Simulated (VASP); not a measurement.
## Run report: Si, geometry relaxation

- system: Si (Fd-3m, 2 atoms in the cell)
- method: Kohn-Sham DFT of a periodic cell, PBE, VASP PAW PBE potentials, minimal, no spin polarisation (VASP 6.6.1)

The structure derives from an entry of the Crystallography Open Database.

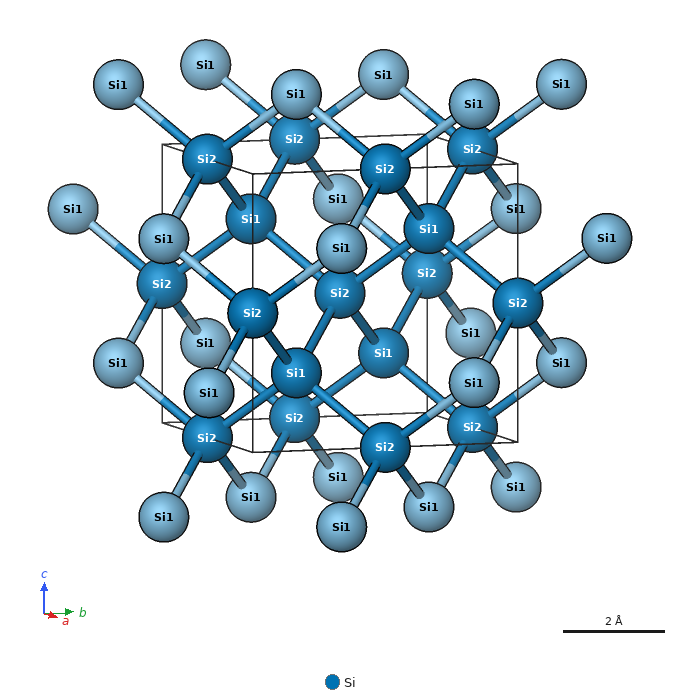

Figure 1. The structure as given in the input (ball-and-stick view of the cell 4 times as large as that of the calculation, set on its symmetry axes, seen slightly off an axis; neighbours outside the cell are drawn fainter; atoms are numbered from 1 in the order of the input). Near neighbours in the crystal (not all of them lie inside the picture): Si has 4 Si at 2.42 Å.

Key numbers

- outcome: converged
- space group (tolerance 0.01 Å): Fd-3m (227)
- electrons treated: 8
- free energy: −10.7457 eV
- Fermi energy: 5.215 eV
- gap on the k-point mesh: 0.71 eV
- pressure: −4.60 GPa
- final volume: 43.37 Å³
- largest force (length of the vector): under 0.001 eV/Å
- hardware: 1 thread of AMD EPYC (Zen 5), 176 GiB of memory available, shared host
- wall time: 2 s
- peak memory: 0.09 GiB

INCAR
```
PREC = Accurate
ENCUT = 300
EDIFF = 1E-7
ISMEAR = 0
SIGMA = 0.03
LREAL = F
LASPH = T
NELM = 80
ALGO = Fast
ISIF = 2
LWAVE = F
LCHARG = F
GGA = PE
IBRION = 2
NSW = 40
EDIFFG = -0.01
```

KPOINTS
```
Automatic mesh
0
Gamma
  5 5 5
```

POSCAR
```
Si                                      
1.0
    0.0000000000      2.7886474171      2.7886474171
    2.7886474171      0.0000000000      2.7886474171
    2.7886474171      2.7886474171      0.0000000000
  Si            
     2
Direct
     0.7500000000000000    0.7500000000000000    0.7500000000000000
     0.5000000000000000    0.5000000000000000    0.5000000000000000
```

Launch command:
```bash
cat potpaw_PBE.64/Si/POTCAR > POTCAR
mpirun -np 1 vasp_std > vasp.out
```

OSZICAR
```
N       E                     dE             d eps       ncg     rms          rms(c)
DAV:   1     0.199387040576E+01    0.19939E+01   -0.25470E+03   160   0.523E+02
DAV:   2    -0.107553859787E+02   -0.12749E+02   -0.12512E+02   264   0.652E+01
DAV:   3    -0.108896594843E+02   -0.13427E+00   -0.13427E+00   192   0.873E+00
DAV:   4    -0.108902930191E+02   -0.63353E-03   -0.63353E-03   264   0.593E-01
DAV:   5    -0.108902935201E+02   -0.50097E-06   -0.50097E-06   224   0.131E-02    0.456E+00
RMM:   6    -0.107915784739E+02    0.98715E-01   -0.38489E-02   160   0.120E+00    0.277E+00
RMM:   7    -0.107434310509E+02    0.48147E-01   -0.98241E-02   163   0.206E+00    0.142E-01
RMM:   8    -0.107453436237E+02   -0.19126E-02   -0.73649E-03   160   0.671E-01    0.709E-02
RMM:   9    -0.107455861711E+02   -0.24255E-03   -0.15150E-03   160   0.283E-01    0.830E-02
RMM:  10    -0.107456622481E+02   -0.76077E-04   -0.31709E-04   161   0.138E-01    0.257E-02
RMM:  11    -0.107456755680E+02   -0.13320E-04   -0.72429E-05   160   0.717E-02    0.117E-02
RMM:  12    -0.107456766568E+02   -0.10889E-05   -0.10604E-05   164   0.290E-02    0.217E-02
RMM:  13    -0.107456756517E+02    0.10051E-05   -0.36175E-06   160   0.158E-02    0.164E-02
RMM:  14    -0.107456757994E+02   -0.14765E-06   -0.67620E-07   144   0.750E-03    0.128E-02
RMM:  15    -0.107456758253E+02   -0.25938E-07   -0.13414E-07   116   0.311E-03
   1 F= -.10745676E+02 E0= -.10745676E+02  d E =-.107457E+02
```

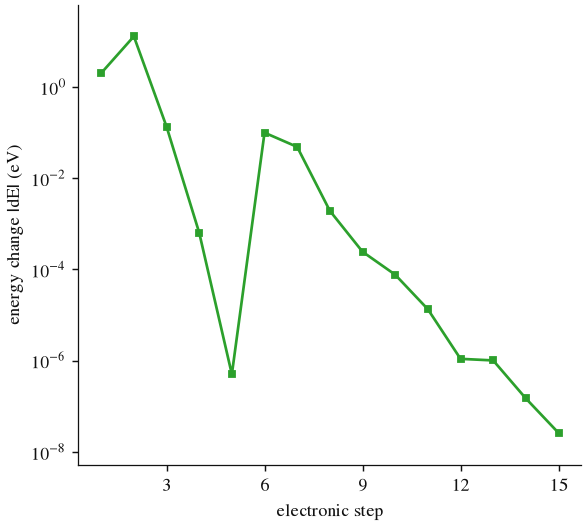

Figure 2. Convergence of the self-consistent field: energy change |dE| against the electronic step. It takes 15 electronic steps. The density is held fixed in the first few steps, and dE rises again when its update begins.

Parts of OUTCAR
```
PREC = Accurate
   ENCUT = 300
   EDIFF = 1E-7
   ISMEAR = 0
   LREAL = F
   LASPH = T
   NELM = 80
   ISIF = 2
   GGA = PE
   IBRION = 2
   NSW = 40
   EDIFFG = -0.01

 ion  position               nearest neighbor table
   1  0.750  0.750  0.750-   2 2.42   2 2.42   2 2.42   2 2.42
   2  0.500  0.500  0.500-   1 2.42   1 2.42   1 2.42   1 2.42

  LATTYP: Found a face centered cubic cell.
 ALAT       =     5.5772948342

  Lattice vectors:

 A1 = (   0.0000000000,   2.7886474171,   2.7886474171)
 A2 = (   2.7886474171,   0.0000000000,   2.7886474171)
 A3 = (   2.7886474171,   2.7886474171,   0.0000000000)

Analysis of symmetry for initial positions (statically):
=====================================================================
 Subroutine PRICEL returns:
 Original cell was already a primitive cell.

 Routine SETGRP: Setting up the symmetry group for a
 face centered cubic supercell.

 Subroutine GETGRP returns: Found 48 space group operations
 (whereof 24 operations were pure point group operations)
 out of a pool of 48 trial point group operations.

The static configuration has the point symmetry T_d .
 The point group associated with its full space group is O_h .

Analysis of symmetry for dynamics (positions and initial velocities):
=====================================================================
 Subroutine PRICEL returns:
 Original cell was already a primitive cell.

 Routine SETGRP: Setting up the symmetry group for a
 face centered cubic supercell.

 Subroutine GETGRP returns: Found 48 space group operations
 (whereof 24 operations were pure point group operations)
 out of a pool of 48 trial point group operations.

The dynamic configuration has the point symmetry T_d .
 The point group associated with its full space group is O_h .

 Subroutine INISYM returns: Found 48 space group operations
 (whereof 24 operations are pure point group operations),
 and found     1 'primitive' translations

----------------------------------------------------------------------------------------

                                     Primitive cell

  volume of cell :      43.3721

  direct lattice vectors                    reciprocal lattice vectors
     0.000000000  2.788647417  2.788647417    -0.179298393  0.179298393  0.179298393
     2.788647417  0.000000000  2.788647417     0.179298393 -0.179298393  0.179298393
     2.788647417  2.788647417  0.000000000     0.179298393  0.179298393 -0.179298393

  length of vectors
     3.943742998  3.943742998  3.943742998     0.310553926  0.310553926  0.310553926

  position of ions in fractional coordinates (direct lattice)
     0.750000000  0.750000000  0.750000000
     0.500000000  0.500000000  0.500000000

  ion indices of the primitive-cell ions
   primitive index   ion index
                 1           1
                 2           2

----------------------------------------------------------------------------------------

 KPOINTS: Automatic mesh

Automatic generation of k-mesh.
 Grid dimensions read from file:
 generate k-points for:    5    5    5

 Generating k-lattice:

  Cartesian coordinates                     Fractional coordinates (reciprocal lattice)
    -0.035859679  0.035859679  0.035859679     0.200000000  0.000000000  0.000000000
     0.035859679 -0.035859679  0.035859679     0.000000000  0.200000000  0.000000000
     0.035859679  0.035859679 -0.035859679     0.000000000  0.000000000  0.200000000

  Length of vectors
     0.062110785  0.062110785  0.062110785

  Shift w.r.t. Gamma in fractional coordinates (k-lattice)
     0.000000000  0.000000000  0.000000000

 Subroutine IBZKPT returns following result:
 ===========================================

 Found     10 irreducible k-points:

 Following reciprocal coordinates:
            Coordinates               Weight
  0.000000  0.000000  0.000000      1.000000
  0.200000  0.000000  0.000000      8.000000
  0.400000  0.000000  0.000000      8.000000
  0.200000  0.200000  0.000000      6.000000
  0.400000  0.200000  0.000000     24.000000
 -0.400000  0.200000  0.000000     24.000000
 -0.200000  0.200000  0.000000     12.000000
  0.400000  0.400000  0.000000      6.000000
 -0.400000  0.400000  0.000000     12.000000
 -0.400000  0.400000  0.200000     24.000000
   k-points           NKPTS =     10   k-points in BZ     NKDIM =     10   number of bands    NBANDS=      8
   number of dos      NEDOS =    301   number of ions     NIONS =      2
   total plane-waves  NPLWV =  13824
   dimension x,y,z NGX =    24 NGY =   24 NGZ =   24
   dimension x,y,z NGXF=    48 NGYF=   48 NGZF=   48
   ions per type =               2
   NGX,Y,Z   is equivalent  to a cutoff of  10.12, 10.12, 10.12 a.u.
   NGXF,Y,Z  is equivalent  to a cutoff of  20.23, 20.23, 20.23 a.u.
 SYSTEM =  unknown system
   PREC   = accura    normal or accurate (medium, high low for compatibility)
   ISTART =      0    job   : 0-new  1-cont  2-samecut
   ICHARG =      2    charge: 1-file 2-atom 10-const
   ISPIN  =      1    spin polarized calculation?
   LNONCOLLINEAR =      F non collinear calculations
   LSORBIT =      F    spin-orbit coupling
   LASPH  =      T    aspherical Exc in radial PAW
   ENCUT  =  300.0 eV  22.05 Ry    4.70 a.u.   5.57  5.57  5.57*2*pi/ulx,y,z
   NELM   =     80;   NELMIN=  2; NELMDL= -5     # of ELM steps
   EDIFF  = 0.1E-06   stopping-criterion for ELM
   LREAL  =      F    real-space projection
   EDIFFG = -.1E-01   stopping-criterion for IOM
   NSW    =     40    number of steps for IOM
   IBRION =      2    ionic relax: 0-MD 1-quasi-New 2-CG
   NFREE  =      1    steps in history (QN), initial steepest desc. (CG)
   ISIF   =      2    stress and relaxation
   ISYM   =      2    0-nonsym 1-usesym 2-fastsym
   POTIM  = 0.5000    time-step for ionic-motion
   TEBEG  =    0.0;   TEEND  =   0.0 temperature during run
   PSTRESS=    0.0 pullay stress
   NELECT =       8.0000    total number of electrons
   NUPDOWN=      -1.0000    fix difference up-down
   EMIN   =  10.00;   EMAX   =-10.00  energy-range for DOS
   EFERMI =   0.00;   METHOD = LEGACY
   ISMEAR =     0;   SIGMA  =   0.03  broadening in eV -4-tet -1-fermi 0-gaus
   EFERMI_NEDOS =   21; number of points for ismear=-14 and -15
   IALGO  =     68    algorithm
   IMIX   =      4    mixing-type and parameters
     AMIX     =   0.40;   BMIX     =  1.00
     AMIX_MAG =   1.60;   BMIX_MAG =  1.00
  volume/ion in A,a.u.               =      21.69       146.34
  Fermi-wavevector in a.u.,A,eV,Ry     =   0.931897  1.761030 11.815733  0.868432
  Thomas-Fermi vector in A             =   2.058438
   LORBIT       =      0    0 simple, 1 ext, 2 COOP (PROOUT), +10 PAW based schemes
   GGA     = PE    functional components
   LHFCALC =     F    Hartree Fock is set to
   AEXX    =    0.0000 exact exchange contribution
   IVDW    =     0    specifies the selected vdW correction
   LEPSILON=     F    determine dielectric tensor
   LRPA    =     F    only Hartree local field effects (RPA)
 conjugate gradient relaxation of ions
 non-spin polarized calculation
 RMM-DIIS sequential band-by-band and
 Gauss-broadening in eV      SIGMA  =   0.03
  energy-cutoff  :      300.00
  volume of cell :       43.37
 maximum number of plane-waves:       531
 NGX is ok and might be reduce to    24
   NGX = 11   NGY = 11   NGZ = 11

 number of electron       8.0000001 magnetization

 Free energy of the ion-electron system (eV)
  ---------------------------------------------------
  ext. energy  EPLUGINS =         0.00000000
  ---------------------------------------------------
  free energy    TOTEN  =       -10.74567583 eV

  energy without entropy =      -10.74567583  energy(sigma->0) =      -10.74567583

 E-fermi :   5.2153     XC(G=0):  -9.0879     alpha+bet :-11.0599

 val. band max:        5.0657694667   @ k =   0.0000   0.0000   0.0000
 cond. band min:       5.7748914880   @ k =   0.4000   0.4000   0.0000
 fundamental gap:      0.7091220212
 Fermi energy:         5.2153139452

 k-point     1 :       0.0000    0.0000    0.0000
  band No.  band energies     occupation
      1      -6.3658      2.00000
      2       5.0658      2.00000
      3       5.0658      2.00000
      4       5.0658      2.00000
      5       7.5428      0.00000
      6       7.5899      0.00000
      7       7.5899      0.00000
      8       7.5899      0.00000

 k-point     2 :       0.2000    0.0000    0.0000
  band No.  band energies     occupation
      1      -5.8836      2.00000
      2       2.1379      2.00000
      3       4.5269      2.00000
      4       4.5269      2.00000
      5       7.0062      0.00000
      6       8.3463      0.00000
      7       8.3463      0.00000
      8      10.4740      0.00000

 k-point     3 :       0.4000    0.0000    0.0000
  band No.  band energies     occupation
      1      -4.6297      2.00000
      2      -0.9157      2.00000
      3       4.0056      2.00000
      4       4.0056      2.00000
      5       6.4070      0.00000
      6       8.4869      0.00000
      7       8.4869      0.00000
      8      12.7486      0.00000

 k-point     4 :       0.2000    0.2000    0.0000
  band No.  band energies     occupation
      1      -5.7169      2.00000
      2       2.3845      2.00000
      3       3.6955      2.00000
      4       3.6955      2.00000
      5       6.5695      0.00000
      6       8.7618      0.00000
      7       9.7547      0.00000
      8       9.7547      0.00000

 k-point     5 :       0.4000    0.2000    0.0000
  band No.  band energies     occupation
      1      -4.6584      2.00000
      2      -0.0953      2.00000
      3       2.6089      2.00000
      4       3.2153      2.00000
      5       6.8708      0.00000
      6       9.0409      0.00000
      7       9.7517      0.00000
      8      10.3433      0.00000

 k-point     6 :      -0.4000    0.2000    0.0000
  band No.  band energies     occupation
      1      -3.8593      2.00000
      2      -1.3608      2.00000
      3       1.8585      2.00000
      4       3.4696      2.00000
      5       7.1044      0.00000
      6       9.4457      0.00000
      7       9.7754      0.00000
      8      12.3512      0.00000

 k-point     7 :      -0.2000    0.2000    0.0000
  band No.  band energies     occupation
      1      -5.1112      2.00000
      2       0.6801      2.00000
      3       2.3034      2.00000
      4       4.2695      2.00000
      5       7.7706      0.00000
      6       8.9408      0.00000
      7       9.2199      0.00000
      8      10.4804      0.00000

 k-point     8 :       0.4000    0.4000    0.0000
  band No.  band energies     occupation
      1      -3.8373      2.00000
      2      -0.9760      2.00000
      3       2.5653      2.00000
      4       2.5653      2.00000
      5       5.7749      0.00000
      6       6.5060      0.00000
      7      13.1530      0.00000
      8      13.1530      0.00000

 k-point     9 :      -0.4000    0.4000    0.0000
  band No.  band energies     occupation
      1      -2.7406      2.00000
      2      -2.1447      2.00000
      3       1.3394      2.00000
      4       2.6737      2.00000
      5       6.2104      0.00000
      6       8.1965      0.00000
      7      12.7702      0.00000
      8      13.1928      0.00000

 k-point    10 :      -0.4000    0.4000    0.2000
  band No.  band energies     occupation
      1      -3.4446      2.00000
      2      -1.3356      2.00000
      3       1.4082      2.00000
      4       2.3215      2.00000
      5       8.4036      0.00000
      6       8.8577      0.00000
      7       9.2550      0.00000
      8      12.5052      0.00000

------------------------ aborting loop because EDIFF is reached ----------------------------------------

  FORCE on cell =-STRESS in cart. coord.  units (eV):
  Direction    XX          YY          ZZ          XY          YZ          ZX
  --------------------------------------------------------------------------------------
  -------------------------------------------------------------------------------------
  Total       -1.2453174     -1.2453174     -1.2453174     -0.0000000     -0.0000000      0.0000000
  in kB      -46.0023281    -46.0023281    -46.0023281     -0.0000000     -0.0000000      0.0000000
  external PRESSURE =     -46.0023281 kB  Pullay stress =       0.0000000 kB

 VOLUME and BASIS-vectors are now :
 -----------------------------------------------------------------------------
  energy-cutoff  :      300.00
  volume of cell :       43.37
      direct lattice vectors                 reciprocal lattice vectors
     0.000000000  2.788647417  2.788647417    -0.179298393  0.179298393  0.179298393
     2.788647417  0.000000000  2.788647417     0.179298393 -0.179298393  0.179298393
     2.788647417  2.788647417  0.000000000     0.179298393  0.179298393 -0.179298393

 POSITION                                       TOTAL-FORCE (eV/Angst)
 -----------------------------------------------------------------------------------
      4.18297      4.18297      4.18297        -0.000000     -0.000000     -0.000000
      2.78865      2.78865      2.78865         0.000000      0.000000      0.000000
 -----------------------------------------------------------------------------------
    total drift:                                0.000000      0.000000      0.000000

  FREE ENERGIE OF THE ION-ELECTRON SYSTEM (eV)
  ---------------------------------------------------
  free  energy   TOTEN  =       -10.7456758253 eV

  energy  without entropy=      -10.7456758253  energy(sigma->0) =      -10.74567583

 reached required accuracy - stopping structural energy minimisation
```

CONTCAR
```
Si
   1.00000000000000
     0.0000000000000000    2.7886474171000000    2.7886474171000000
     2.7886474171000000    0.0000000000000000    2.7886474171000000
     2.7886474171000000    2.7886474171000000    0.0000000000000000
  Si
     2
Direct
     0.7500000000000000    0.7500000000000000    0.7500000000000000
     0.5000000000000000    0.5000000000000000    0.5000000000000000

  0.00000000E+00  0.00000000E+00  0.00000000E+00
  0.00000000E+00  0.00000000E+00  0.00000000E+00
```
